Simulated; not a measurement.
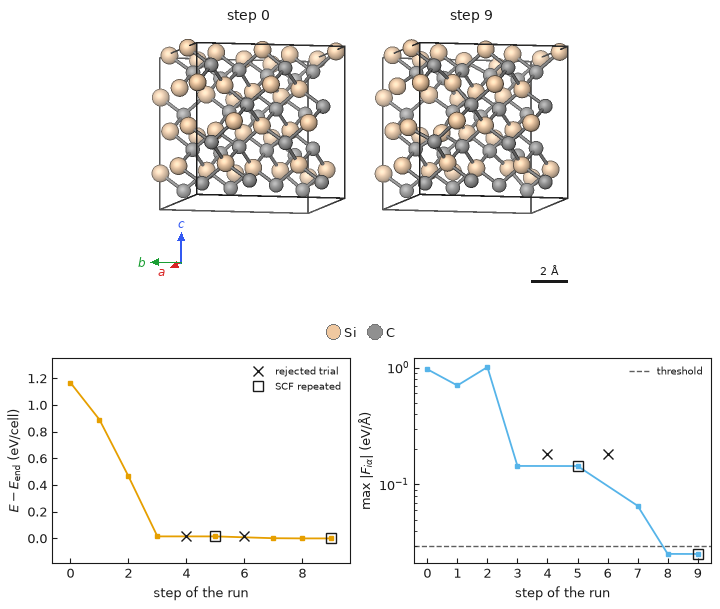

First and last geometry of a relaxation of a defect cell of composition Si16C15 (cell charge +4), with the history of the run. The picture is a ball-and-stick view of the larger cell on standard axes (2 times the calculation's cell) (origin shifted), seen from a free direction.

Method: DFT PBEsol, scalar-relativistic, plane waves, PAW. Set-up: plane-wave cutoff 420 eV; k-point mesh 2 × 2 × 2; occupations gaussian; smearing width 0.02 eV; mesh shifted by (0.5, 0.5, 0.5); collinear spin; atoms relaxed in a fixed cell; force threshold 0.03 eV/Å; at most 40 steps.

Q: Did the run converge, and what did it change?

A: It converged. Over 5 accepted moves (9 points after the start) the energy falls by 1.168 eV per cell of the calculation. The largest force component goes from 0.97 to 0.025 eV/Å. The line search rejected the trial steps at points 4, 6 of the run, counted from 0. 2 steps only repeated the SCF at the same geometry. The atom that moves furthest is a Si atom (0.37 Å along [−2 −2 1]). By element the largest moves are Si 0.37 Å, C 0.09 Å. The cell stays as it was. Among the contacts that change: Si–Si 2.993 → 3.693 Å, Si–Si 3.025 → 3.693 Å, C–Si 1.919 → 1.810 Å, C–Si 1.896 → 1.810 Å. Among the angles between lasting bonds that change: Si–C–Si 108.7° → 98.0°, Si–C–Si 108.5° → 98.0°, Si–C–Si 107.4° → 98.0°. The program noted that the starting moments weren't kept. Cost: 62 s on 8 threads of Arm Neoverse V2, on a shared host, peak memory 1.4 GiB.

Limits of the set-up: the periodic images lie only 7.5 Å apart, so the values are limited by the cell's size; the cell is charged, on a uniform background, and energies carry no finite-size correction.
